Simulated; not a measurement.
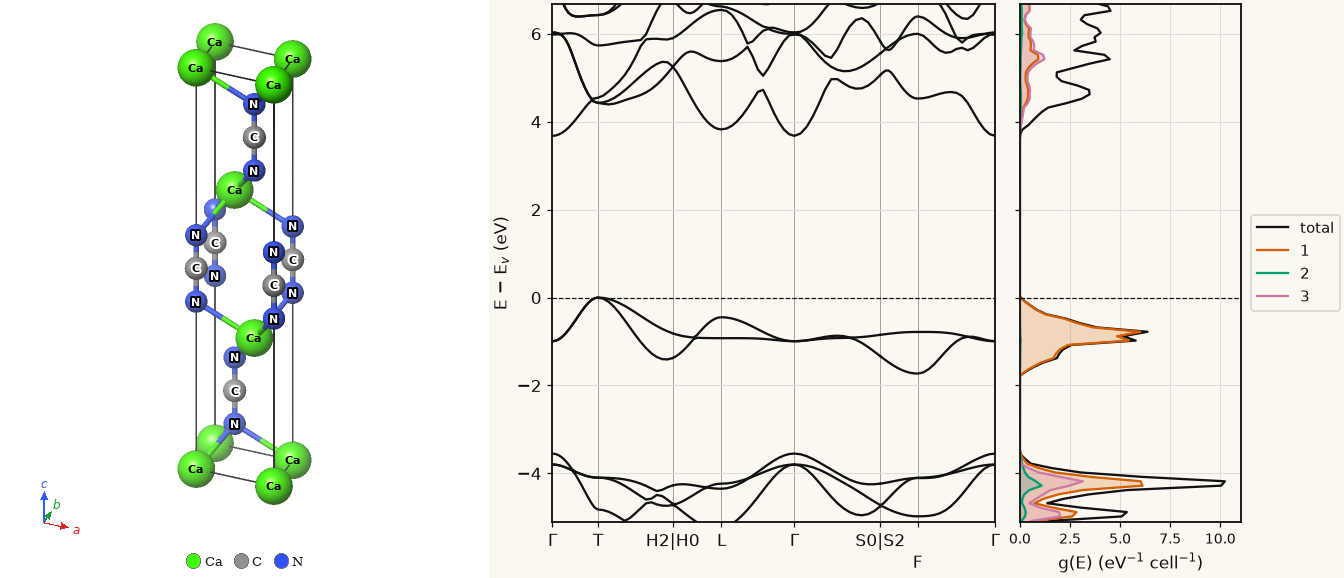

Band structure and density of states, beside the structure. Energies are counted from the top of the valence band. The partial curves are projected on Löwdin-orthogonalised atomic shells; they sum to less than the total at higher energies, where shells without a projector contribute.

The material is CaCN2, space group R-3m, 4 atoms in the cell.

Method: DFT PBE+D3(BJ), scalar-relativistic, plane waves, PAW, no spin polarisation, 9×9×9 k mesh, 420 eV cutoff.

> The numbered curves are projections. Which is which? The candidates: C 2p, N 2p, N 2s.

1 is N 2p; 2 is N 2s; 3 is C 2p.

> Is there a gap? Give its size, its kind and where the band edges lie.

The material is gapped. The gap along this path is 3.68 eV and indirect, from the valence-band top at T to the conduction-band bottom at Γ; the smallest direct gap is 4.27 eV, at L.

Cost: the PBE+D3(BJ) single point behind this (4 atoms in its input) took 47 s on one thread of Arm Neoverse V2. The host was shared, and the program was a development build.
